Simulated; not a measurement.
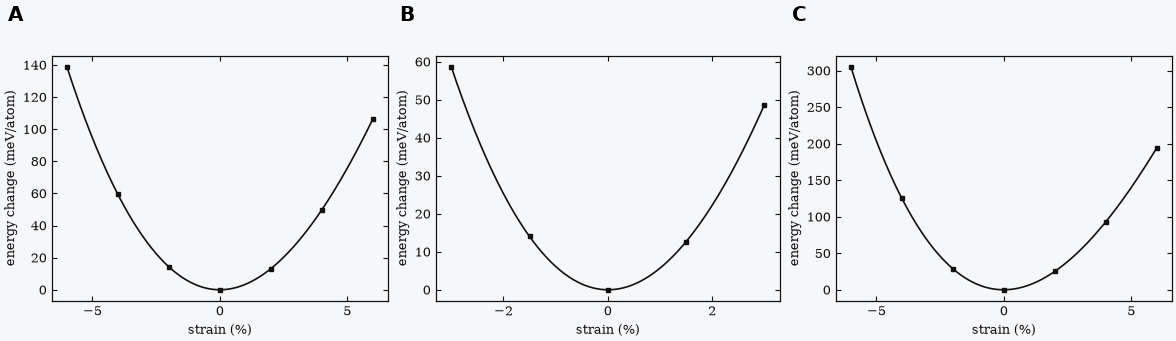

Each panel shows the energy change against strain for one of these solids: Al₃GaN₄, P-43m (No. 215), 10.7 Å³/atom, strain kind isotropic; CoSn, P6/mmm (No. 191), 16.4 Å³/atom, strain kind isotropic; SiNi₂, P6_3/mmc (No. 194), 10.6 Å³/atom, strain kind biaxial ab.

Method: energy, stress and cell of a relaxed crystal along a series of strains, atoms and what the cell freedom names relaxed within the symmetry; stress is positive in compression; plane waves with PAW datasets, Γ-centred k mesh; energies extrapolated to zero smearing. Level: PBEsol, no spin polarisation.

Which panel belongs to which solid?

A is SiNi₂ (energy change from 0 meV/atom to 139 meV/atom); B is Al₃GaN₄ (energy change from 0.00 meV/atom to 58.68 meV/atom); C is CoSn (energy change from 0 meV/atom to 305 meV/atom).

For CoSn, limits of the calculation: no spin polarisation, a magnetic state may lie lower.

For SiNi₂, limits of the calculation: no spin polarisation, a magnetic state may lie lower.

Time and hardware: 19 timed runs behind this (inputs of 6 to 8 atoms) took 3.3 s to 2 min of wall time each (median 45 s), on 1 to 2 threads of various AMD EPYC and Arm Neoverse processors. The hosts were shared with other jobs. The program was a development build.
